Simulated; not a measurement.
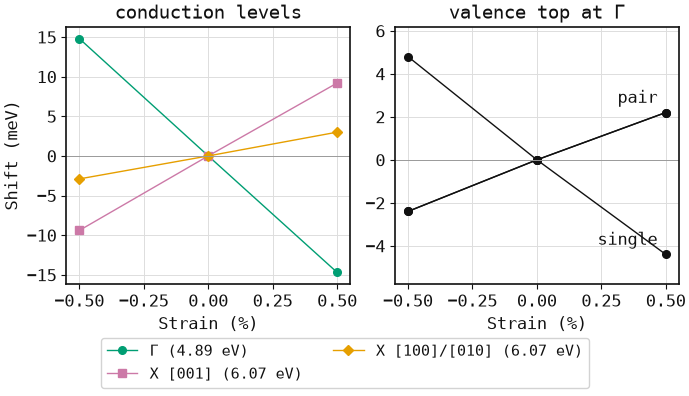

Shifts of the lowest conduction level at the points named, against the centre of the valence top at Γ (unstrained energies in the legend), and the splitting of that top about its centre. Directions are on the cubic axes.

System: rocksalt RbCl, space group Fm-3m, 2 atoms in the primitive cell, in a cell relaxed beforehand; cubic a = 6.548 Å. Here the cell is stretched along z by ±0.5 %, with x and y held, and the atoms are carried along without relaxing. Level of theory: PBEsol, all-electron LAPW, no spin polarisation, no spin-orbit coupling, 6×6×6 k mesh, fixed occupations.

Q: How fast does each conduction level move?

A: For each 1 % of strain: −29 meV at Γ, +19 meV at X [001] and +6 meV at X [100]/[010].

Q: What shear deformation potential follows for the X levels?

A: For the X levels E[001] − E[100] = Ξu (εzz − εxx), and the splitting is +13 meV for 1 %, so Ξu = 1.3 eV.

Q: How does the valence top split?

A: The threefold valence top splits at 14 meV for each 1 % of strain; under tension the single level lies below the pair. With E(single) − E(pair) = 3b (εzz − εxx), b = −0.46 eV.

LDA, GGA and most meta-GGA functionals understate gaps. Spin-orbit coupling, left out here, splits this threefold top even without strain.

Timing: 3 timed runs behind this (inputs of 2 atoms) took 5.5 to 8.9 s of wall time each, on one thread of Arm Neoverse V1. Launch command: `dft run input.yaml --threads 1 --pin off --max-ram 3072MiB --backend cpu --events-out ev --progress --plain --runs-dir out`. The hosts were shared with other jobs. The program was a development build.
